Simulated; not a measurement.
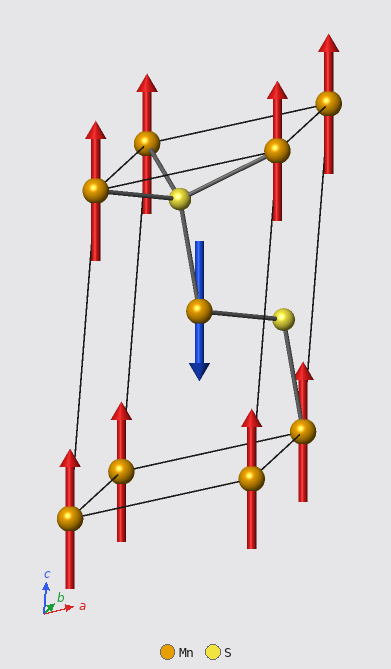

An orthographic ball-and-stick view of the structure, slightly off an axis. The wireframe shows the cell (the run's own, in a reduced setting). Arrows are the site magnetic moments above 0.25 μB (those induced on non-metal atoms are left out); longer means larger, and red and blue are up and down (without spin-orbit coupling the axis itself is arbitrary).

This is the state reached for MnS. Calculation details: DFT LDA, scalar-relativistic, plane waves, PAW; plane waves up to 420 eV, k-points about 0.19 Å⁻¹ apart, Gaussian smearing of 0.05 eV, collinear spins.

Q: Describe the spin arrangement.

A: Antiferromagnetic (within this cell). Site moments: 1 Mn +3.9 μB and 1 Mn −3.9 μB. The net spin moment of the whole cell is 0.0 μB.

The model was built from a structure as deposited in the Crystallography Open Database. Earlier steps of the study may have refined or changed the cell and positions. An electronic-structure calculation with the program was run on it.

At this level of theory the cell isn't at rest (stretched, at -8 GPa), so its distances can differ from those at equilibrium, the more so the softer the solid, and its magnetic state may change on relaxation.

Run time: a run of the LDA single point behind this (4 atoms in its input) needed 11 s of wall time on 4 threads of Arm Neoverse N1, with a peak memory of 0.51 GiB. Launch command: `dft run input.yaml --threads 4 --pin off --max-ram 9216MiB --backend cpu --events-out ev --progress --plain --runs-dir out`. The host was shared, and the program was a development build.
